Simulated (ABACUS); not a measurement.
System: zincblende GaN, space group F-43m, 2 atoms in the primitive cell. The cell is scaled uniformly. ABACUS 3.10.1; r2SCAN, SG15 ONCV 1.2 PBE, DZP LCAO (the cutoffs set its grid) basis, no spin polarisation, no spin-orbit coupling, 7×7×7 k mesh, Fermi-Dirac smearing of 0.05 eV.

At 11.67 Å³/atom the lowest conduction level lies 2.00 eV (Γ) above the valence top at Γ.

How does this level move from 10.76 Å³/atom to 12.13 Å³/atom?

Γ falls by 0.91 eV. A straight line against ln V has a slope of −7.6 eV at Γ.

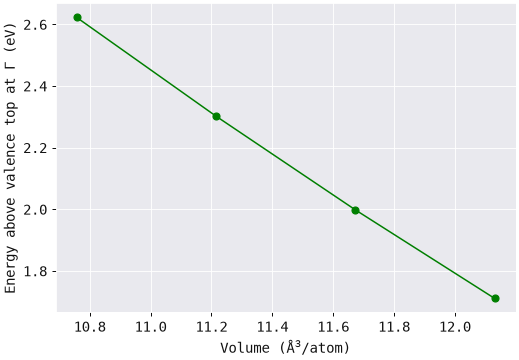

Lowest conduction level at Γ, counted from the valence-band top at Γ.

```csv
volume,Γ (eV)
10.76 Å³/atom,2.62
11.21 Å³/atom,2.30
11.67 Å³/atom,2.00
12.13 Å³/atom,1.71
```

The atomic orbitals were generated for these runs and aren't a published set. The potentials were made for another functional. The basis of atomic orbitals isn't converged, which shifts gaps and empty levels. LDA, GGA and most meta-GGA functionals understate gaps. The usual form of GaN is wurtzite.

Time and hardware: 4 timed runs behind this (r2SCAN equation of state; inputs of 2 atoms) took 18 to 20 s of wall time each, on 4 MPI ranks of Intel Xeon Platinum 8488C (Sapphire Rapids). Launch command: `OMP_NUM_THREADS=1 mpirun -np 4 abacus > log`. The hosts were shared with other jobs, which can slow a run.
